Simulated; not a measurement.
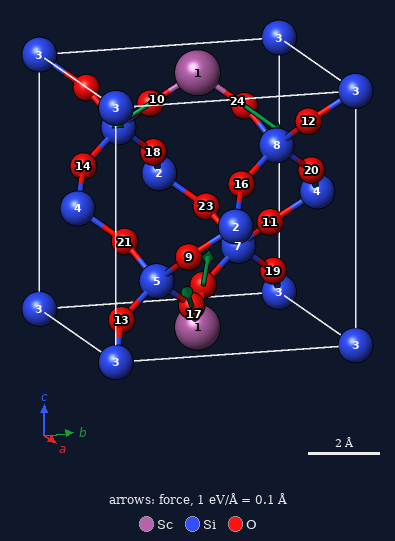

Starting geometry of a defect cell of composition ScSi$_{7}$O$_{16}$ with the computed forces as green arrows. The picture is a ball-and-stick view of the cell of the calculation, seen slightly off an axis.

Computed with an electronic-structure code, DFT PBE, scalar-relativistic, plane waves, PAW. (plane-wave cutoff 420 eV; k-point mesh 2 × 2 × 2; occupations gaussian; smearing width 0.02 eV; mesh shifted by (0.5, 0.5, 0.5); collinear spin; atoms relaxed in a fixed cell; force threshold 0.03 eV/Å; at most 40 steps)

> What follows when this structure is relaxed?

It isn't relaxed: the largest force vector, on O atoms, is 13.57 eV/Å. The final displacements follow the starting forces only in part (cosine between the two patterns 0.42). After 6 geometry steps the energy has fallen by 6.883 eV per cell of the calculation. The largest force component goes from 11 to 0.01 eV/Å. The largest moves, 0.46 Å, are those of O atoms. By element the largest moves are O 0.46 Å, Si 0.24 Å. Sc stays in place. The cell doesn't change. Some distances before and after: O–Sc 1.626 → 1.954 Å, O–Si 1.626 → 1.610 Å, O–Si 1.626 → 1.637 Å. Among the angles between lasting bonds that change: Sc–O–Si 146.8° → 127.7°, Si–O–Si 146.8° → 156.6°, Si–O–Si 146.8° → 139.7°. Cost: 17 s on 8 threads of Arm Neoverse V1 (shared host), peak memory 0.59 GiB.

Limits of the set-up: the periodic images lie only 7.1 Å apart, so the values are limited by the cell's size.
